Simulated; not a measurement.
Here is a crystal structure:

```
N Al O
1.0
     3.10667    0.00000    0.00000
    -1.55333    2.69045    0.00000
     0.00000    0.00000   27.05698
N Al O
4 4 1
Cartesian
  0.0000 1.7936 8.8193
  1.5533 0.8968 11.3085
  0.0000 1.7936 13.7764
  1.5533 0.8968 16.2922
  1.5533 0.8968 9.4087
  0.0000 1.7936 11.8979
  1.5533 0.8968 14.4057
  0.0000 1.7936 17.6095
  0.0000 0.0000 18.2377
```

**What crystal do these data define?**

Composition: Al$_{4}$N$_{4}$O. With Z = 1, the cell contains 4 Al, 4 N, 1 O. O is linked to three Al in a trigonal pyramidal arrangement at 1.90 Å. By contacts within bonding range, the coordination numbers are Al 4 to 6 (mean 4.5) and N 3 to 4 (mean 3.8). The contacts within bonding distance build Al4N4O layers parallel to (001).

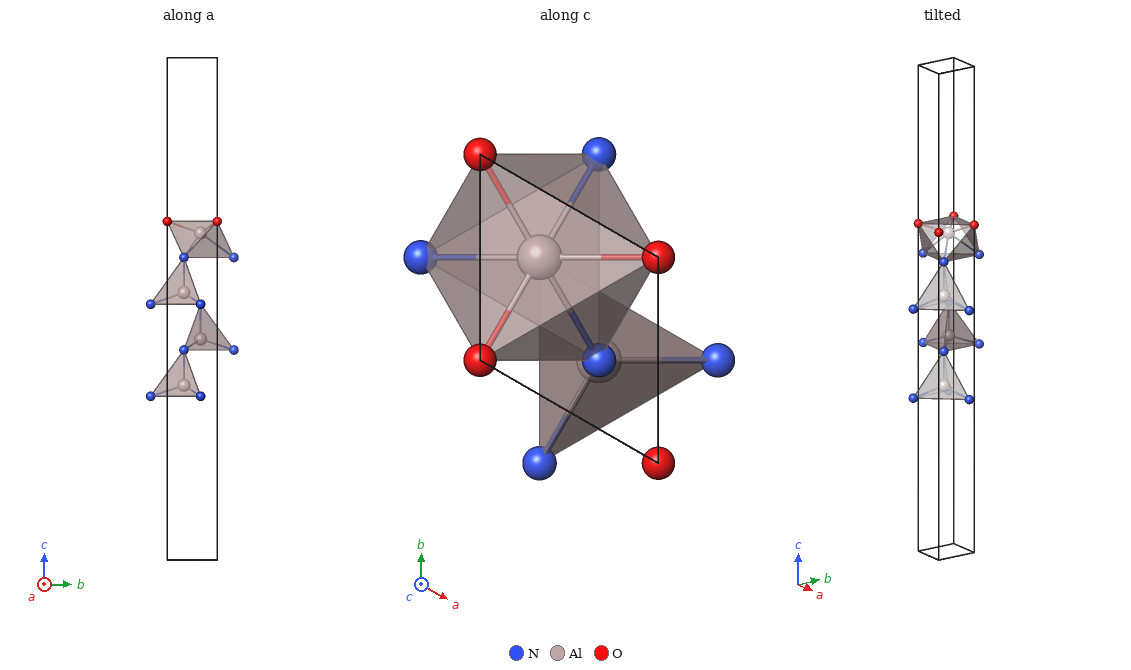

View along the a axis, along the c axis and slightly off an axis, drawn as a polyhedral model. The wireframe shows the simulation cell. Some neighbours outside the box are added.

The model was built from a structure based on an entry of the Crystallography Open Database, from which, or from its relaxed cell, a slab was cut and an adsorbate added. The atoms were relaxed in a fixed cell with the program, DFT r2SCAN, scalar-relativistic, plane waves, PAW, but for four held in place.

Some atoms or directions were held in place while the rest relaxed, and force components of up to 1.9 eV/Å remain.

Cost: the r2SCAN relaxation behind this (9 atoms in its input) needed 4.5 min of wall time on 2 threads of Arm Neoverse V1, with a peak memory of 0.98 GiB. Command: `dft run input.yaml --threads 2 --pin off --max-ram 5120MiB --backend cpu --events-out ev --progress --plain --runs-dir out`. The host was shared with other jobs. The program was a development build.
